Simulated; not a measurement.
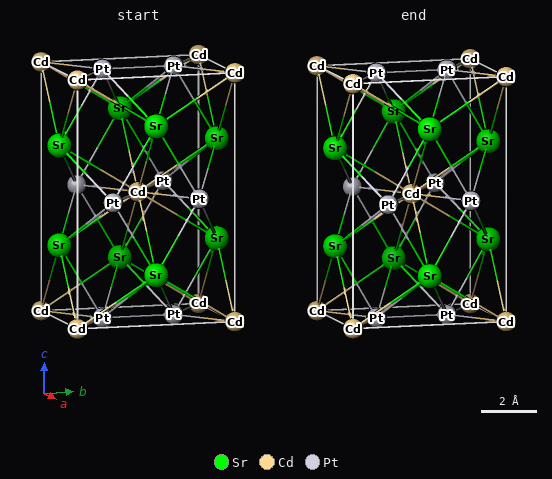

The structure of solid Sr₂CdPt₂ (set up in Immm) before (left) and after (right) a relaxation, at one scale.

Style: ball-and-stick. Shown: the conventional cell (2 times the calculation's cell), slightly off an axis. Lengths and directions refer to the drawn axes.

Case: relaxed again under DFT PBEsol, scalar-relativistic, plane waves, PAW.

The calculation used DFT PBEsol, scalar-relativistic, plane waves, PAW. Settings: plane-wave cutoff 420 eV; k-point mesh 10 × 10 × 10; occupations gaussian; smearing width 0.1 eV; no spin polarisation; cell and atoms relaxed; force threshold 0.005 eV/Å; at most 50 steps.

Q: Summarise the run.

A: After 4 accepted moves (5 points after the start) the energy has fallen by 16.2 meV per atom. Largest force component: 0.024 eV/Å at the start, 0.0018 eV/Å at the end. Pressure: −3.53 GPa at the start and 0.01 GPa at the end. The SCF was repeated once at an unchanged geometry on a basis and grid sized afresh for the cell, which shifted the energy by 0.2 meV per atom at most. The largest moves relative to the cell, 0.023 Å, are those of Pt atoms. Largest moves by element: Pt 0.023 Å, Sr 0.006 Å. Cd stays in place. The volume changes by −5.4 %, with a 4.581 → 4.526 Å (−1.2 %), b 6.031 → 5.869 Å (−2.7 %), c 9.226 → 9.082 Å (−1.6 %). Among the contacts that change: Cd–Sr 3.539 → 3.452 Å, Pt–Sr 3.218 → 3.152 Å, Cd–Pt 2.825 → 2.764 Å, Cd–Sr 3.587 → 3.541 Å. The space group stays Immm (No. 71).

Run time: the PBEsol cell relaxation behind this (5 atoms in its input) took 5.7 min on one thread (processor not recorded). The program was a development build.
